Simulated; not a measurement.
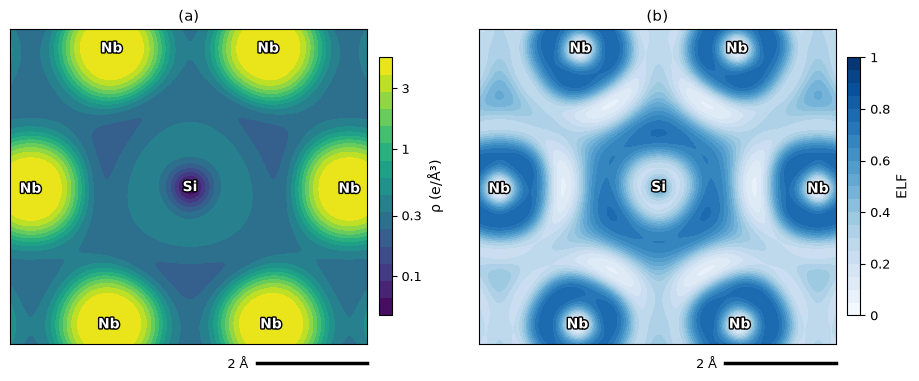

Nb3Si (interface cell). (a) valence charge density (pseudo); (b) ELF on the (001) plane of the calculation cell.

Computed pressure about −4 GPa in this cell; computed without spin polarisation.

Theory: DFT PBE, scalar-relativistic, plane waves, PAW.

The density is the valence pseudo-density of a PAW calculation; it isn't the true density close to the nuclei.

What does the map show?

Answer.
- The section cuts through Nb and Si sites.
- Nb–Nb (2.83 Å): ρ at the midpoint is about 0.32 e/Å³; the ELF is about 0.30 at the midpoint: no shared electron pair shows on this line.
- Nb–Si (2.88 Å): ρ is about 0.24 e/Å³ halfway; the ELF peaks at about 0.70 in the valence shell of Si, 1.0 Å from its nucleus, and is about 0.30 at the midpoint.
- Nb–Nb (2.93 Å): ρ at the midpoint is about 0.28 e/Å³; the ELF is about 0.35 at the midpoint.
- Between the atoms the lowest density in this plane is 0.21 e/Å³.
- The features right at Nb lie inside the PAW spheres, where the map follows smoothed inner orbitals and isn't to be read closely.

Time and hardware: the PBE cell relaxation behind this (20 atoms in its input) took 7.3 min on 4 threads of Arm Neoverse V2. Launch command: `dft run input.yaml --threads 4 --pin off --max-ram 9216MiB --backend cpu --events-out ev --progress --plain --runs-dir out`. The host was shared, so the time is rough. The program was a development build.
